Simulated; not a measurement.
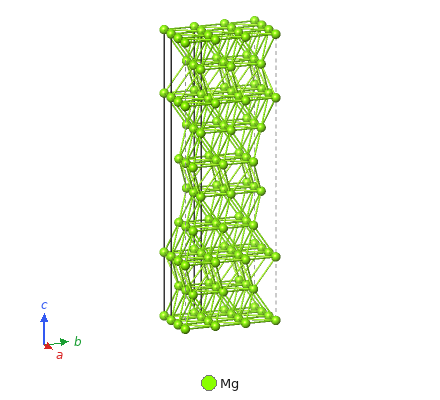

Mg (R-3m, No. 166): coordinates from a relaxation with the program, DFT PBE, scalar-relativistic, plane waves, PAW.

```xyz
9
Lattice="3.2009 0.0000 0.0000 -1.6005 2.7721 0.0000 0.0000 0.0000 23.3285" Properties=species:S:1:pos:R:3 pbc="T T T"
Mg    0.0000    0.0000    0.0000
Mg    0.0000    1.8481   20.7321
Mg    0.0000    0.0000   18.1487
Mg    1.6005    0.9240    7.7762
Mg    0.0000    0.0000    5.1798
Mg    1.6005    0.9240    2.5964
Mg    0.0000    1.8481   15.5523
Mg    1.6005    0.9240   12.9560
Mg    0.0000    1.8481   10.3726
```

What will a dark-field STEM-like image along [101] show? Simulation: incoherent imaging, intensity Z^1.7 per atom, probe width 0.50 Å, thin sample. The probe carries 15 % of its weight in a tail 2.5 times as wide. The display is stretched by a gamma of 0.65; percentages refer to the linear signal. Shot noise, a slight drift and the speckle of an amorphous layer were added.

Answer. The columns repeat on an oblique net of 1.06 × 2.80 Å with an angle of 100° (plane group p2). All columns are alike (Mg). The shortest distance between visible columns is 0.70 Å in projection. Along the beam the structure repeats every 23.55 Å.

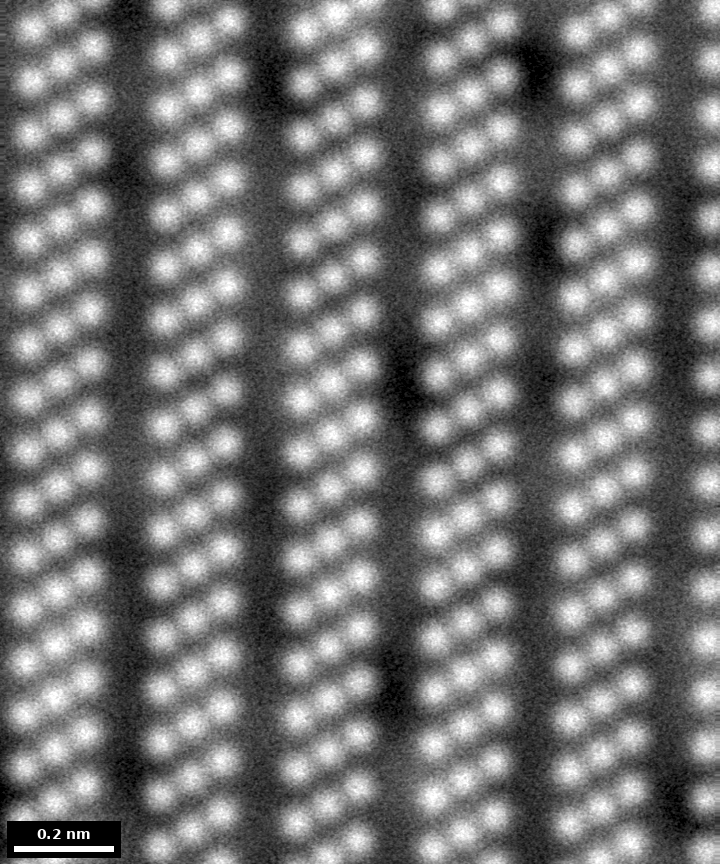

The simulated image.

The PBE cell relaxation behind this (3 atoms in its input) needed 53 s of wall time on one thread (processor not recorded). The program was a development build.
